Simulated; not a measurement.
# CoO: what the fields show

The calculation's input:

```
crystal:
  lattice:
    - [0.0, 2.1315, 2.1315]
    - [2.1315, 0.0, 2.1315]
    - [2.1315, 2.1315, 0.0]
  atoms:
    - { symbol: Co, position: [0.0, 0.0, 0.0], spin: 2.0 }
    - { symbol: O, position: [0.5, 0.5, 0.5] }
hamiltonian:
  xc: revpbe
  pseudopotentials: { kind: paw }
magnetization:
  spin_polarized: true
kpoints:
  mp_grid: { grid: [11, 11, 11] }
scf:
  occupations: { method: fermi_dirac, width: 0.05 }
output:
  forces: true
  stress: true
  write_density: true
  write_potential: true
  elf: true
  volumetric_format: npy
relax:
  f_tol: 0.01
  max_steps: 40
  cell: { stress_tol: 0.05 }
```

Launched as:

```sh
dft run input.yaml --threads 2 --pin off --max-ram 5632MiB --backend cpu --events-out ev --progress --plain --runs-dir out
```

Below, planes, directions and counts refer to the conventional cell (a = 4.28 Å, b = 4.28 Å, c = 4.28 Å, α = 90.00°, β = 90.00°, γ = 90.00°).

The fields are those of the relaxed geometry.

Space group Fm-3m; spin-polarised.

Method: Kohn-Sham DFT of a periodic cell, revPBE, built-in PAW.

The density is the valence pseudo-density of a PAW calculation; it isn't the true density close to the nuclei.

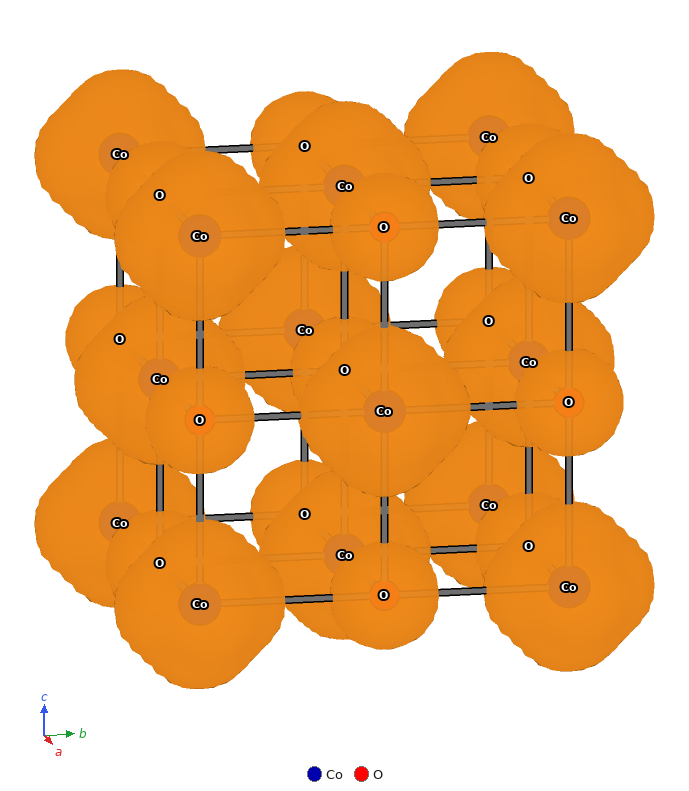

Figure 1. Isosurfaces of the magnetisation density (up minus down) at +0.1 (orange) and −0.1 e/Å³ (purple), seen slightly off an axis. Sticks mark near contacts.

Which atoms carry the moments, and with what signs?

Answer. The largest spin moments sit on Co: +2.5 μB (×4) in one cell of 8 atoms, with smaller moments on O (up to +0.33 μB): parallel main moments, as the calculation's own cell holds one site of this kind. The cell of the calculation (2 atoms) carries 3.0 μB of net spin moment. Only one sign reaches the isovalue.

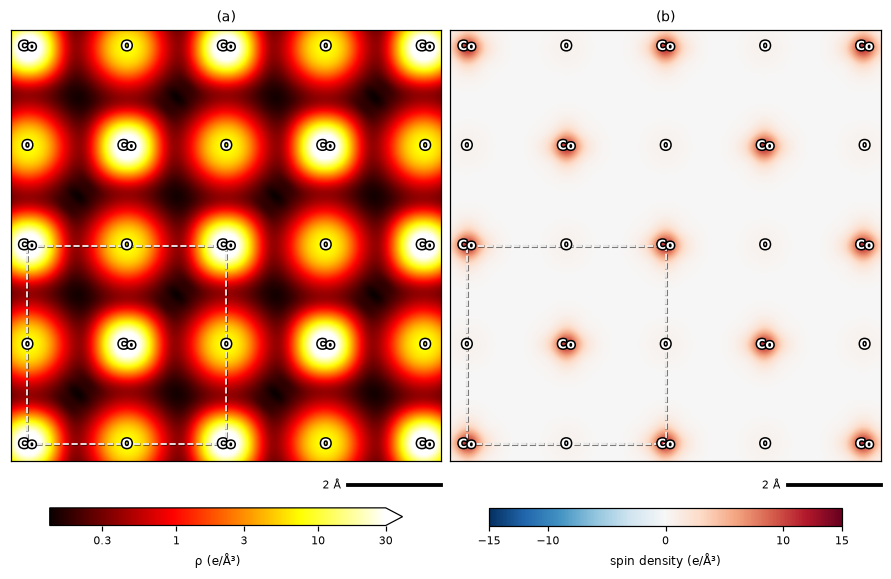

Figure 2. (a) valence charge density (pseudo); (b) spin density (up minus down) on the (010) plane of the conventional cell.

Describe what can be read from this map.

Answer. The plane passes through Co and O nuclei.
Co–O (2.14 Å): ρ at the midpoint is about 0.4 e/Å³.
Between the atoms the lowest density in this plane is 0.13 e/Å³.

Does the calculation give a band gap?

Answer. It has no gap at the Fermi level in this calculation; for some compounds with open d or f shells that is a failure of the functional, or of the magnetic order tried, and not a property.

The revPBE cell relaxation behind this (2 atoms in its input) took 8.4 s (wall time) on 2 threads of Arm Neoverse V2, with a peak memory of 0.31 GiB. The host was shared, so the time is rough. The program was a development build.
